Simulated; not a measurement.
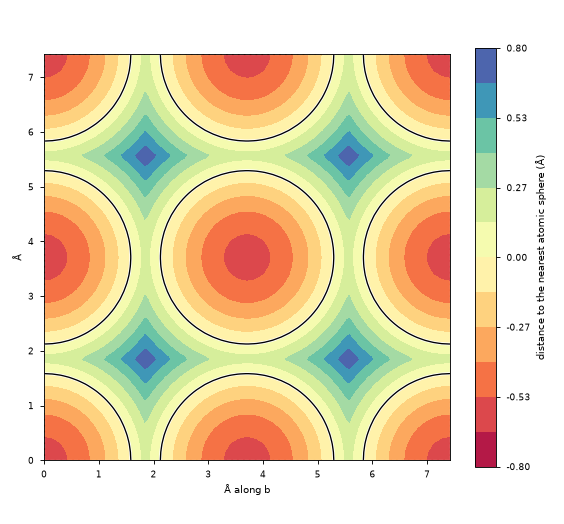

Map of the distance to the nearest atomic sphere in CsBH$_{4}$ in space group F-43m, computed on the section x = 0.250 (parallel to b and c; the dashed line is one cell). The black line marks the spheres' surfaces; positive values are empty space; unlabelled circles belong to atoms above or below the section.

The atoms' radii are covalent radii (Cordero): Cs 2.44 Å, B 0.84 Å, H 0.31 Å.

The cell is taken from the end point of a relaxation with the program, DFT PBE, scalar-relativistic, plane waves, PAW.

```yaml
crystal:
  lattice:
    - [7.41876, 0.00000, 0.00000]
    - [0.00000, 7.41876, 0.00000]
    - [0.00000, 0.00000, 7.41876]
  atoms:
    - { symbol: Cs, position: [0.00000, 0.00000, 0.00000] }
    - { symbol: B, position: [0.50000, 0.00000, 0.00000] }
    - { symbol: H, position: [0.09592, 0.40408, 0.09592] }
    - { symbol: H, position: [0.59592, 0.09592, 0.90408] }
    - { symbol: H, position: [0.90408, 0.40408, 0.90408] }
    - { symbol: H, position: [0.40408, 0.09592, 0.09592] }
    - { symbol: Cs, position: [0.00000, 0.50000, 0.50000] }
    - { symbol: B, position: [0.50000, 0.50000, 0.50000] }
    - { symbol: H, position: [0.09592, 0.90408, 0.59592] }
    - { symbol: H, position: [0.59592, 0.59592, 0.40408] }
    - { symbol: H, position: [0.90408, 0.90408, 0.40408] }
    - { symbol: H, position: [0.40408, 0.59592, 0.59592] }
    - { symbol: Cs, position: [0.50000, 0.00000, 0.50000] }
    - { symbol: B, position: [0.00000, 0.00000, 0.50000] }
    - { symbol: H, position: [0.59592, 0.40408, 0.59592] }
    - { symbol: H, position: [0.09592, 0.09592, 0.40408] }
    - { symbol: H, position: [0.40408, 0.40408, 0.40408] }
    - { symbol: H, position: [0.90408, 0.09592, 0.59592] }
    - { symbol: Cs, position: [0.50000, 0.50000, 0.00000] }
    - { symbol: B, position: [0.00000, 0.50000, 0.00000] }
    - { symbol: H, position: [0.59592, 0.90408, 0.09592] }
    - { symbol: H, position: [0.09592, 0.59592, 0.90408] }
    - { symbol: H, position: [0.40408, 0.90408, 0.90408] }
    - { symbol: H, position: [0.90408, 0.59592, 0.09592] }
```

Q: Where is the largest hole in this section, and how large is it?

A: At 0.250, 0.250, 0.750 (fractional), where the distance reaches 0.77 Å; it is enclosed by 4 Cs in a tetrahedral arrangement. It is the largest hole of the crystal.

Q: How much of the crystal lies outside the spheres?

A: About 37 % of the cell's volume, and 42 % of this section's area.

Q: What can pass through?

A: The largest sphere that fits anywhere has a diameter of 1.54 Å; the largest that can travel through the crystal, about 0.8 Å.

Run time: the PBE cell relaxation behind this (6 atoms in its input) took 14 s on one thread of Intel Xeon Platinum 8375C (Ice Lake). Launch command: `dft run input.yaml --threads 1 --pin off --max-ram 2048MiB --backend cpu --events-out ev --progress --plain --runs-dir out`. The host was shared, and the program was a development build.
